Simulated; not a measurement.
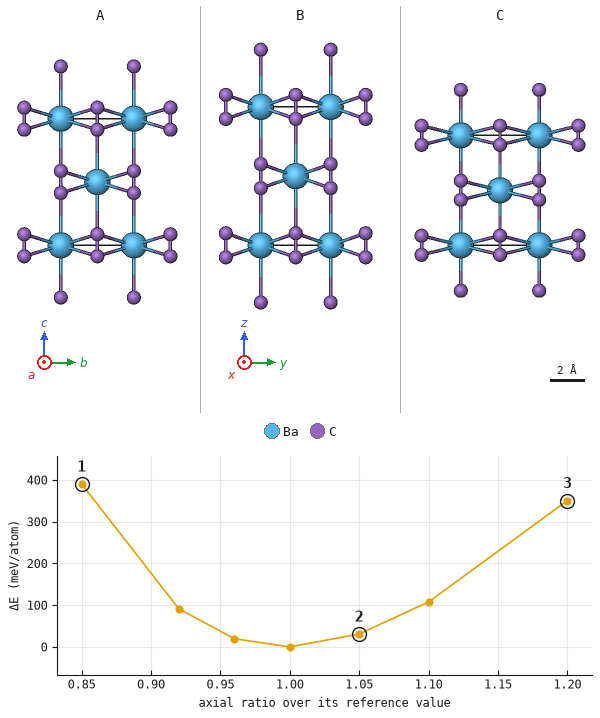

A crystal of BaC2 (I4/mmm): the ratio of the cell's length along z to its lengths across, counted as 1 for the reference, is changed at fixed volume (a c/a path), with the atoms kept at their fractional coordinates. x, y and z are the Cartesian axes of the input. The frames are shuffled; the numbered points of the plot belong to them. A ball-and-stick model of the conventional cell (2 times the calculation's cell), repeated 2 × 1 × 1 with one cell outlined, seen along the a axis. Lengths and directions refer to the drawn axes.

Level of theory: DFT PBE, scalar-relativistic, plane waves, PAW. Set-up: plane-wave cutoff 420 eV; k-point mesh 10 × 10 × 10; occupations gaussian; smearing width 0.05 eV; no spin polarisation. Energies (free energies at the smearing named) are counted from the cell as listed in its source, which wasn't relaxed.

Match the frames to the points.

Answer. Point 1 is frame C (the relative ratio 0.85, 391 meV/atom); 2 is frame A (the relative ratio 1.05, 31 meV/atom); 3 is frame B (the relative ratio 1.20, 351 meV/atom). Of the computed points the lowest is at the relative ratio 1.00, 0 meV/atom. The distortion keeps the space group I4/mmm. At the relative ratio 1.20 the cell of the drawing goes a 4.407 → 4.147 Å, b 4.407 → 4.147 Å, c 7.269 → 8.208 Å.

Time and hardware: 7 of the runs behind this (PBE single point; inputs of 3 atoms) needed 5.5 to 6.7 s of wall time each (median 5.8 s), on one thread (processor not recorded). The program was a development build.
